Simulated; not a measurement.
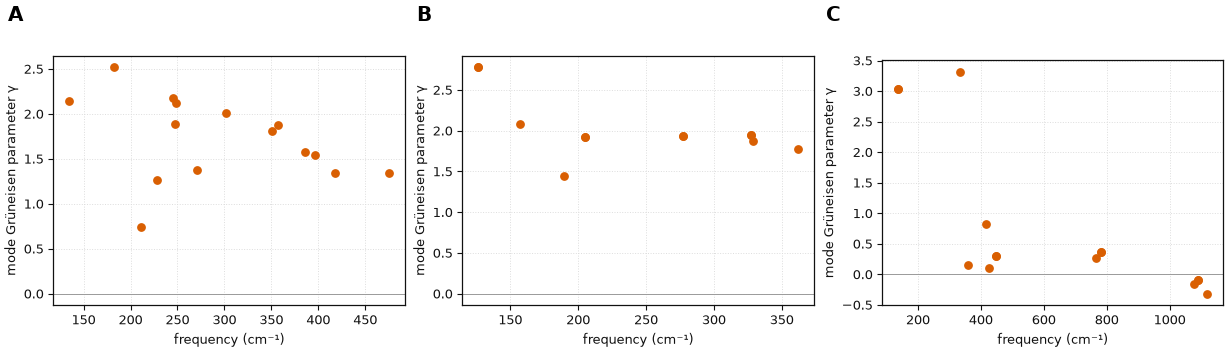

Each panel shows the mode Grüneisen parameters against frequency for one of these solids: Al₂Ru, Fddd (No. 70), 13.4 Å³/atom; Al₃Cu₂, P-3m1 (No. 164), 14.1 Å³/atom; SiO₂, I-42d (No. 122), 14.7 Å³/atom.

Calculation: mode Grüneisen parameters, minus d ln(frequency) over d ln(volume), from cells at 0.98 and 1.02 times the rest volume with shape and atoms relaxed, modes matched by rank; plane waves with PAW datasets, Γ-centred k mesh. Level: LDA, no spin polarisation.

Match the panels to the solids.

A is Al₂Ru (modes from 134.9 to 475.2 cm⁻¹); B is Al₃Cu₂ (modes from 126.5 to 361.9 cm⁻¹); C is SiO₂ (modes from 136.3 to 1120.0 cm⁻¹).

For Al₂Ru, limits of the calculation: a crossing between the sampled k points may be missed.

For Al₃Cu₂, limits of the calculation: metal sensitive to the k mesh.

Cost: 18 timed runs behind this took 9.9 s to 5 min of wall time each (median 70 s), on 1 to 2 threads of various AMD EPYC, Arm Neoverse and Intel Xeon processors. The hosts were shared, so the times are rough. The program was a development build.
